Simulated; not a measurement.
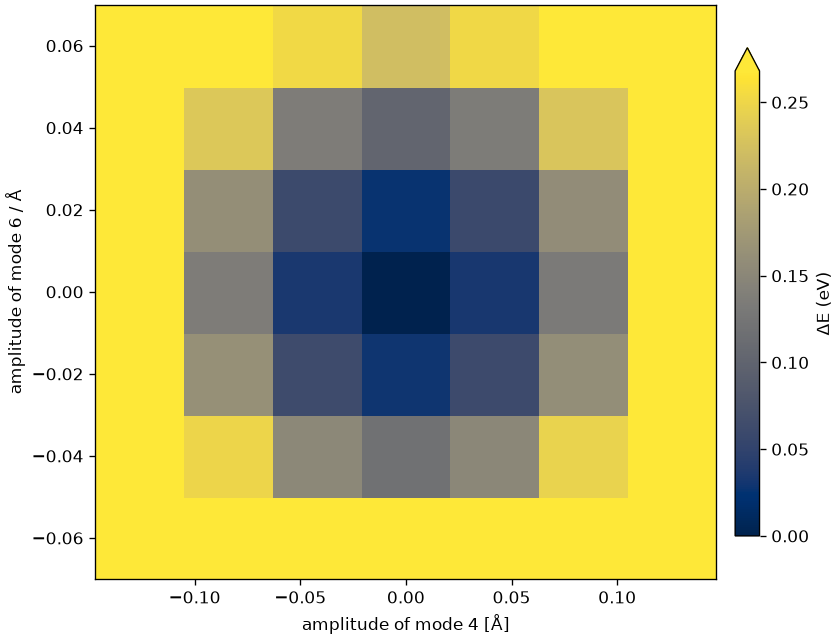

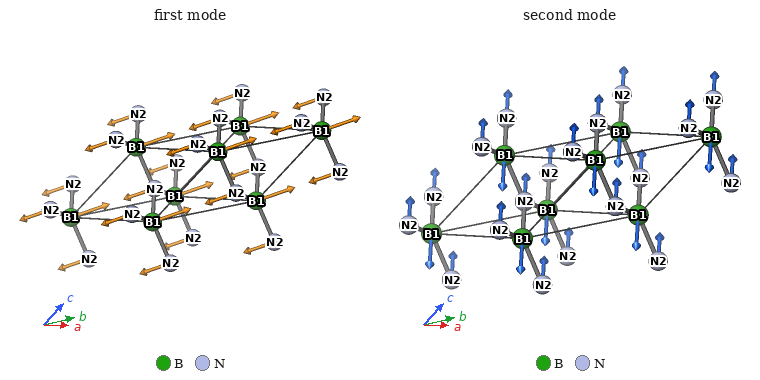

Energy landscape of BN (R3m, No. 160; 2 atoms in the cell). 
- The energy is mapped over two normal modes frozen in (zone-centre modes of the 2-atom cell of this scan).
- The first coordinate is: amplitude of mode 4 (733 cm⁻¹), largest displacement; the second: amplitude of mode 6 (1401 cm⁻¹), largest displacement.
- Nothing is relaxed (the cell and all other modes fixed).
- Grid: 7 × 7 points.
- Points are written as (first, second).
- Energies are in eV per cell, from the lowest grid point.
- Computed with DFT LDA+D3(BJ), scalar-relativistic, plane waves, PAW. Settings: cutoff 520 eV, k-mesh 12×12×12, gaussian smearing 0.05 eV, no spin polarisation.

The picture shows one coloured cell a grid point, one colour for all values above the top of the scale. The second picture is the structure at the lowest point

> Describe this landscape.

The lowest grid point is at (0.000 Å, 0.00 Å). No other kind of well shows on this grid. The highest grid point, (−0.126 Å, −0.06 Å), lies 0.557 eV above the lowest. The gap on the k-mesh is 3.8 eV at the lowest point and runs from 2.5 to 4.1 eV over the map.

Grid values (eV):

```tsv
second ↓, first →	−0.126	−0.084	−0.042	0.000	0.042	0.084	0.126
0.06	0.506	0.347	0.253	0.222	0.252	0.343	0.493
0.04	0.399	0.233	0.135	0.103	0.134	0.230	0.387
0.02	0.331	0.161	0.060	0.027	0.060	0.157	0.319
0.00	0.307	0.135	0.034	0.000	0.033	0.132	0.296
−0.02	0.333	0.163	0.062	0.029	0.062	0.159	0.321
−0.04	0.414	0.249	0.151	0.119	0.151	0.245	0.402
−0.06	0.557	0.401	0.309	0.278	0.308	0.397	0.544
```

Time for the 49 points that were run: 4.6 min on 1 thread of Intel(R) Xeon(R) 6975P-C (Granite Rapids) (shared host).

PAW datasets: the set soft_1.
